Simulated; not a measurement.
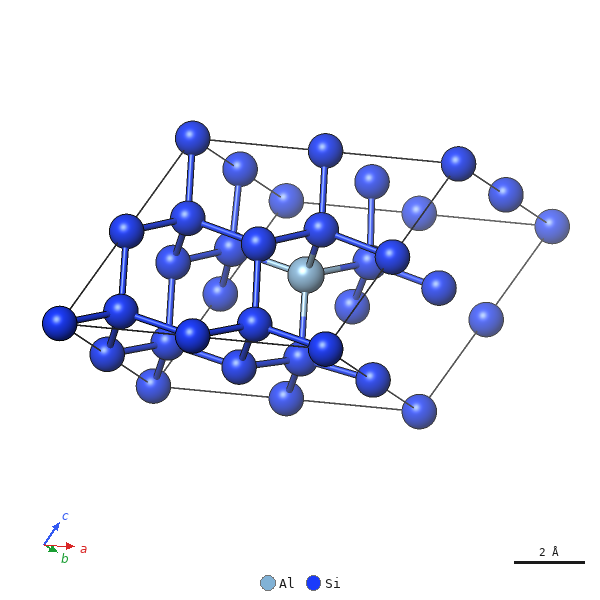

Ball-and-stick representation of a periodic structure, projected from a general direction. The parallelepiped is the supercell. The host is Si, in a cell of 16 sites, and the cell carries a charge of +1.

Q: Describe the defect.

A: Aluminium on a silicon site (a substitutional impurity). It is bonded to four Si in a tetrahedral arrangement at about 2.5 Å.

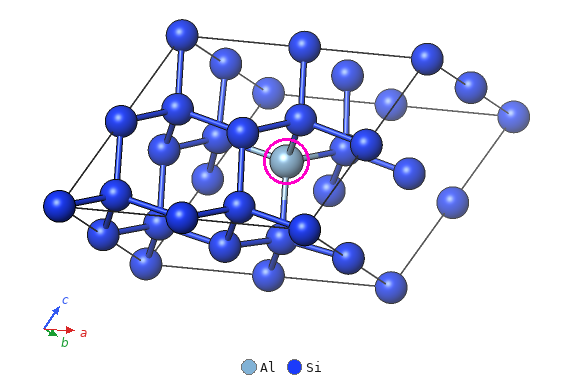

The same cell with a ring at the defect's site.

The atoms were relaxed in the host's cell with DFT PBE, scalar-relativistic, plane waves, PAW.

Time and hardware: the PBE relaxation behind this (16 atoms in its input) needed 2.8 s (wall time) on 4 threads of Arm Neoverse V2, with a peak memory of 0.62 GiB. The machine was shared, and the program was a development build.
